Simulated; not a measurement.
The calculation's input:

```
crystal:
  lattice:
    - [-5.6273392466, 3.2489458289, 6.501332904]
    - [0.0, -6.4978916577, 6.501332904]
    - [5.6273392466, 3.2489458289, 6.501332904]
  atoms:
    - { symbol: Pt, position: [0.6664865863, 0.6695214822, 0.6681730906], spin: 1.0 }
    - { symbol: Pt, position: [-0.0028418006, 0.331267718, 0.6658538147] }
    - { symbol: Pt, position: [0.3330505938, 0.6671674279, -0.0004050991] }
    - { symbol: Pt, position: [0.3353883011, 0.0005926727, 0.6681494777], spin: 1.0 }
    - { symbol: Pt, position: [0.665078846, 0.3315914829, -0.0018680082] }
    - { symbol: Pt, position: [-0.0020477974, 0.667410528, 0.3342471056] }
    - { symbol: Pt, position: [-0.002519022, -0.0008028685, -0.0018699127] }
    - { symbol: Pt, position: [0.333284596, 0.3320726564, 0.3342406697] }
    - { symbol: Pt, position: [0.6659949179, 0.0001220967, 0.3374002808], spin: 1.0 }
    - { symbol: Se, position: [0.8172117577, 0.4924051346, 0.489354639] }
    - { symbol: Se, position: [0.1579964848, 0.8215373638, 0.8185545809] }
    - { symbol: Se, position: [0.1582661217, 0.1513364639, 0.4893204309] }
    - { symbol: Se, position: [0.4874426413, 0.4921219273, 0.8185507356] }
    - { symbol: Se, position: [0.8174044371, 0.8238061708, 0.1592887873] }
    - { symbol: Se, position: [0.8184043143, 0.1525150939, 0.8196654796] }
    - { symbol: Se, position: [0.1544173796, 0.4885423633, 0.1555116415] }
    - { symbol: Se, position: [0.4896787334, 0.1515237578, 0.1592805549] }
    - { symbol: Se, position: [0.5111750145, 0.5099155762, 0.1772434105] }
    - { symbol: Se, position: [0.8572393382, 0.1913570824, 0.1624900866] }
    - { symbol: Se, position: [0.1759105472, 0.5100269158, 0.5121833949] }
    - { symbol: Se, position: [0.1758008426, 0.8452926947, 0.1772416897] }
    - { symbol: Se, position: [0.5117343675, 0.1724052605, 0.5128935589] }
    - { symbol: Se, position: [0.8511437221, 0.500749589, 0.8518426412] }
    - { symbol: Se, position: [0.8382883113, 0.8458691559, 0.5128977051] }
    - { symbol: Se, position: [0.1666854909, 0.1852097636, 0.8517883368] }
    - { symbol: Se, position: [0.511601942, 0.8457364754, 0.8404999933] }
  host:
    lattice:
      - [3.7515594977, 0.0, 0.0]
      - [-1.8757797489, 3.2489458289, 0.0]
      - [0.0, 0.0, 6.501332904]
    atoms:
      - { symbol: Pt, position: [0.0, 0.0, 0.0] }
      - { symbol: Se, position: [0.6666666667, 0.3333333333, 0.7990307511] }
      - { symbol: Se, position: [0.3333333333, 0.6666666667, 0.2009692489] }
total_charge: -1
basis:
  ecutwfc: 420
  xc_grid: 2
kpoints:
  mp_grid: { grid: [2, 2, 2], shift: [0.5, 0.5, 0.5] }
hamiltonian:
  xc: pbe
scf:
  occupations: { method: gaussian, width: 0.01 }
output:
  forces: true
  stress: false
  eigenvalues: true
  populations: true
  charged_corrections:
    defect_position: [0.48856581, 0.82189914, 0.48856581]
    epsilon: [[17.6831, 0.0, 0.0], [0.0, 17.6831, 0.0], [0.0, 0.0, 5.2381]]
  write_density: true
  write_potential: true
  elf: true
  volumetric_format: npy
magnetization:
  spin_polarized: true
relax:
  adjacent_minimum: "off"
  f_tol: 0.025
  max_steps: 45
```

Run with:

```sh
dft run input.yaml --threads 4 --pin off --max-ram 10240MiB --backend cpu --events-out ev --progress --plain --runs-dir out
```

Spin-polarised.

These are results of DFT PBE, scalar-relativistic, plane waves, PAW, not measurements.

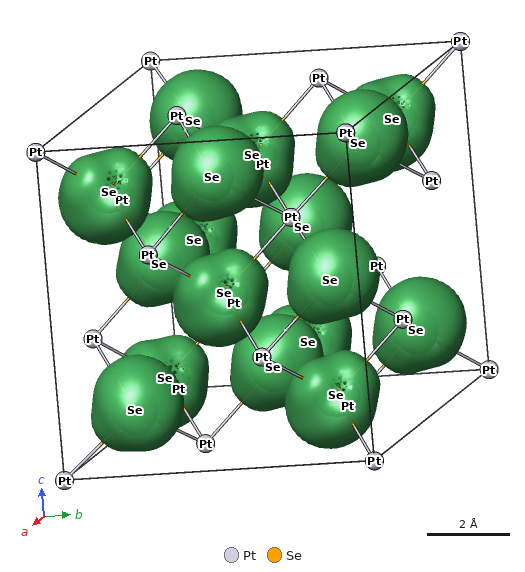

Pt9Se17 (cell charge −1, with a compensating background) (cell with a defect). Isosurface of the ELF at 0.65 (green), seen slightly off an axis. Only the valence region is drawn (cores and ρ < 0.01 e/Å³ removed). Sticks mark near contacts.

In a PAW calculation such maps are meaningful between the atoms, not at the nuclei.

Q: What do the ELF domains correspond to?

A: The surface consists of 17 regions wrapped around Se (the valence shell of each), counted in one cell of 26 atoms. Any copies at cell faces, edges or corners count once.

Values along some short contacts:
Pt–Se (2.48 Å): the ELF is about 0.50 at the midpoint. Pt–Se (2.52 Å): the ELF is about 0.50 at the midpoint.

Time and hardware: the PBE relaxation behind this (26 atoms in its input) needed 3.9 min of wall time on 4 threads of AMD EPYC 7R43 (Zen 3), with a peak memory of 3.8 GiB. The machine was shared, so the time is rough. The program was a development build.
